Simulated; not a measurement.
**What a change does: single-point calculation on Al**

System: Al (P-1, 1 atom in the cell).
Method of run 1: DFT PBE, scalar-relativistic, plane waves, PAW, no spin polarisation.

The structure derives from a Materials Project entry. Text and figures count atoms from 1; the logs count them from 0 in places.

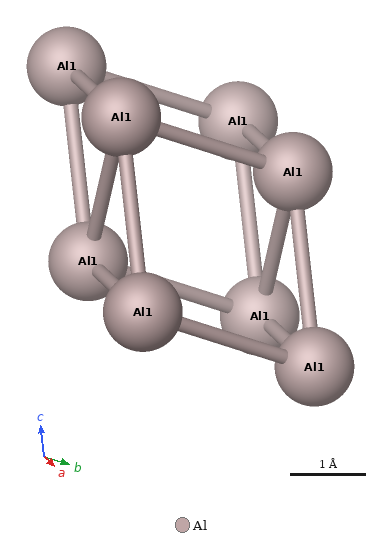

Figure 1. The input geometry (ball-and-stick view of the cell of the calculation, seen slightly off an axis; atoms are numbered from 1 in the order of the input).

**The input, run 1**
```yaml
crystal:
  lattice:
    - [-1.5134160291, 1.4513328164, 1.6018993728]
    - [1.7912070921, -1.4020701385, 1.830427758]
    - [1.5707700908, 1.4594242002, -1.552636695]
  atoms:
    - { symbol: Al, position: [0.0, 0.0, 0.0] }
basis:
  ecutwfc: 420
kpoints:
  mp_grid: { grid: [14, 14, 14] }
hamiltonian:
  xc: pbe
scf:
  occupations: { method: gaussian, width: 0.15 }
output:
  forces: true
  stress: true
  eigenvalues: true
  write_density: true
  write_potential: true
  elf: true
  volumetric_format: npy
```

Launched with:
```bash
dft run input.yaml --threads 1 --pin off --max-ram 2560MiB --backend cpu --events-out ev --progress --plain --runs-dir out
```

Hardware: 1 thread of Intel Xeon @ 2.50GHz (Skylake/Cascade Lake), 32 GiB of memory available, shared host.

**Output, shortened to warnings, some set-up lines, iterations and results (run 1)**
```
Basis set: ecut = 420 eV, 327 PW (Γ), exchange–correlation on 36×40×36 points (8 copies of the dense FFT grid, shifted against one another)
Symmetry: 2 space group operations
k-points: 1376 of 2744
Initial density: superposition of atomic densities (neutral atoms: chi_scale 0, normalization atom), corrected by the library's trained network
[...]
SCF iter   1: F=—  HF=-537.358357 eV  |F-HF|=—  |Δ(HF+E_count)|=         —  Δρ=1.26e-3  dr2=3.10e-4  ethr=1.77e-3  ⟨swp⟩=4.7  Hψ=71455  notcnv=0
SCF iter   2: F=—  HF=-537.358300 eV  |F-HF|=—  |Δ(HF+E_count)|=   5.73e-5  Δρ=5.45e-4  dr2=5.23e-5  ethr=1.03e-5  ⟨swp⟩=1.1  Hψ=19397  notcnv=0
SCF iter   3: F=—  HF=-537.358274 eV  |F-HF|=—  |Δ(HF+E_count)|=   2.53e-5  Δρ=4.03e-5  dr2=2.18e-7  ethr=1.74e-6  ⟨swp⟩=1.1  Hψ=7829  notcnv=0
SCF iter   4: F=-537.358274 eV  HF=-537.358274 eV  |F-HF|=1.08e-9  |Δ(HF+E_count)|=   1.21e-7  Δρ=7.69e-6  dr2=9.82e-9  ethr=7.27e-9  ⟨swp⟩=2.0  Hψ=9714  notcnv=0
SCF iter   5: F=-537.358274 eV  HF=-537.358274 eV  |F-HF|=9.78e-12  |Δ(HF+E_count)|=  3.03e-10  Δρ=6.52e-7  dr2=5.07e-11  ethr=3.27e-10  ⟨swp⟩=1.1  Hψ=7777  notcnv=0
SCF iter   6: F=-537.358274 eV  HF=-537.358274 eV  |F-HF|=0.00e0  |Δ(HF+E_count)|=  1.80e-11  Δρ=2.95e-8  dr2=6.26e-14  ethr=1.69e-12  ⟨swp⟩=3.7  Hψ=31816  notcnv=0
SCF 1 converged in 6 iterations: F = -537.358274 eV  dr2 = 6.26e-14
SCF converged after 6 iterations
Free energy (F): -537.358274 eV
Harris-Foulkes:  -537.358274 eV  (|F-HF|=0.00e0)
Internal energy: -537.353076 eV  (E = F + TS)
E sigma→0 (E₀):  -537.355675 eV
Entropy (-TS):   -0.005199 eV (-5.199 meV/atom)
Fermi energy:    7.781611 eV
--- Per-component energies (eV) ---
  E_band       = 10.235906
  E_kinetic    = 22.830648
  E_local      = 9.071337  (includes V_loc(G=0)·N_el)
  E_nonlocal   = 10.601652
  E_hartree    = 0.204910
  E_xc         = -39.738674
  E_vxc        = -28.948280  (∫ρ·V_xc dr)
  E_paw        = -467.410028  (= ΣΔE_a)
  E_vpaw       = -3.729269  (= ΣTr[D̂ρ^β])
  E_aug_tail   = -0.000002  (compensation charges beyond the density's cutoff)
  E_ewald      = -72.912918
  E_smearing   = -0.005199  (= −TS)
  E_closure    = 0.000000  (closes the sum)
  Σ components = -537.358274   (vs F -537.358274, Δ=0.00e0)
--- Forces (eV/Å), atoms counted from 1 ---
  atom   1  Al     0.00000000     0.00000000     0.00000000
  max |Σ_I F_I| component: 0.00e0 eV/Å
--- Stress (GPa, compression-positive) ---
        3.755348      -0.821011      -7.868710
       -0.821011       1.955371      -0.728992
       -7.868710      -0.728992       5.197392
  P = ⅓ Tr σ = 3.6360 GPa (36.360 kbar)
```

For run 2 the input was changed thus:
```diff
-  xc: pbe
+  xc: r2scan
+  algorithm: direct_min
-  write_density: true
-  write_potential: true
-  elf: true
-  volumetric_format: npy
```

How does run 2 compare with run 1?

The total energies belong to different methods, so their difference says nothing on which is more stable or more accurate. The pressure goes from 3.64 to 0.80 GPa. The functional changes from PBE to r2SCAN. On the same kind of shared host run 2 took about 1.5 times as long.

**Output, shortened to warnings, some set-up lines, iterations and results (run 2)**
```
Warning: basis.ecutwfc = 420 eV is below the records' recommended 500 eV, and the density's cutoff is lower with it unless basis.ecutrho_ratio is high enough to keep the records' density cutoff: compare with a run at a higher cutoff
Basis set: ecut = 420 eV, 327 PW (Γ), exchange–correlation on 72×80×72 points (64 copies of the dense FFT grid, shifted against one another)
Symmetry: 2 space group operations
k-points: 1376 of 2744
Initial density: superposition of atomic densities (neutral atoms: chi_scale 0, normalization atom), corrected by the library's trained network
[...]
SCF iter   1: F=—  HF=-540.232372 eV  |F-HF|=—  |Δ(HF+E_count)|=         —  Δρ=3.90e-3  dr2=2.79e-3  dr2_τ=4.31e-3  ethr=1.77e-3  ⟨swp⟩=6.8  Hψ=43212  notcnv=0
SCF iter   2: F=—  HF=-540.239456 eV  |F-HF|=—  |Δ(HF+E_count)|=   7.08e-3  Δρ=3.83e-4  dr2=2.09e-5  dr2_τ=2.49e-7  ethr=6.47e-7  ⟨swp⟩=3.0  Hψ=25691  notcnv=0  defer=6
SCF iter   3: F=-540.239466 eV  HF=-540.239466 eV  |F-HF|=4.54e-10  |Δ(HF+E_count)|=   1.02e-5  Δρ=6.34e-6  dr2=6.40e-9  dr2_τ=8.39e-11  ethr=6.47e-7  ⟨swp⟩=2.0  Hψ=10488  …
SCF 1 converged in 3 iterations: F = -540.239466 eV  dr2 = 6.40e-9
  Residual-converged pass: ⟨swp⟩=3.9  Hψ=14550  notcnv=0  max |occ|·‖R‖ = 6.7e-6 eV (tolerance 6.7e-6 eV)  dr2=1.02e-8  dr2_τ=1.54e-10  dr2_onsite=3.42e-9  max |Δocc| = 3.5e-7
SCF converged after 3 iterations
Stability not checked: this state was not tested for a lower state beside it, because a direct minimisation reached the state, and no test of it is asked (direct_minimisation; see scf.lower_state_search)
Free energy (F): -540.239466 eV
Harris-Foulkes:  -540.239466 eV  (|F-HF|=4.54e-10)
Internal energy: -540.234828 eV  (E = F + TS)
E sigma→0 (E₀):  -540.237147 eV
Entropy (-TS):   -0.004638 eV (-4.638 meV/atom)
Fermi energy:    7.806233 eV
--- Per-component energies (eV) ---
  E_band       = 9.442357
  E_kinetic    = 23.015743
  E_local      = 9.461201  (includes V_loc(G=0)·N_el)
  E_nonlocal   = 9.829504
  E_hartree    = 0.206856
  E_xc         = -36.646859
  E_vxc        = -31.100496  (∫ρ·V_xc dr)
  E_paw        = -473.128244  (= ΣΔE_a)
  E_vpaw       = -3.431034  (= ΣTr[D̂ρ^β])
  E_aug_tail   = -0.000002  (compensation charges beyond the density's cutoff)
  E_vtau       = 1.253830  (kinetic-family band-sum trace: ∫τ·v_τ [+ j·A + Jᵃ·Aᵃ] dr)
  E_ewald      = -72.912918
  E_core_change = -0.060108  (= ΣΔE_core)
  E_smearing   = -0.004638  (= −TS)
  E_closure    = 0.000000  (closes the sum)
  Σ components = -540.239466   (vs F -540.239466, Δ=0.00e0)
--- Forces (eV/Å), atoms counted from 1 ---
  atom   1  Al     0.00000000     0.00000000     0.00000000
  max |Σ_I F_I| component: 0.00e0 eV/Å
--- Stress (GPa, compression-positive) ---
        0.911915      -1.037038      -8.630767
       -1.037037      -0.984407      -0.826425
       -8.630767      -0.826426       2.469211
  P = ⅓ Tr σ = 0.7989 GPa (7.989 kbar)
```

**The two runs side by side**

| quantity | run 1 | run 2 |
| --- | --- | --- |
| outcome | converged | converged |
| free energy per atom (eV) | −537.3583 | −540.2395 |
| energy per atom, smearing taken to zero (eV) | −537.3557 | −540.2371 |
| gap on the mesh (eV) | 0.00 | 0.00 |
| pressure (GPa) | 3.64 | 0.80 |
| largest force (eV/Å) | 0.000 | 0.000 |
| SCF iterations | 6 | – |
| irreducible k-points | 1376 | 1376 |
| plane waves at Γ | 327 | 327 |
| wall time (shared host) | 12 s | 18 s |

For run 2: These settings are looser than, or depart from, a standard set-up, so the numbers are not reference values for this system. Warnings: the cutoff is below the recommended one.
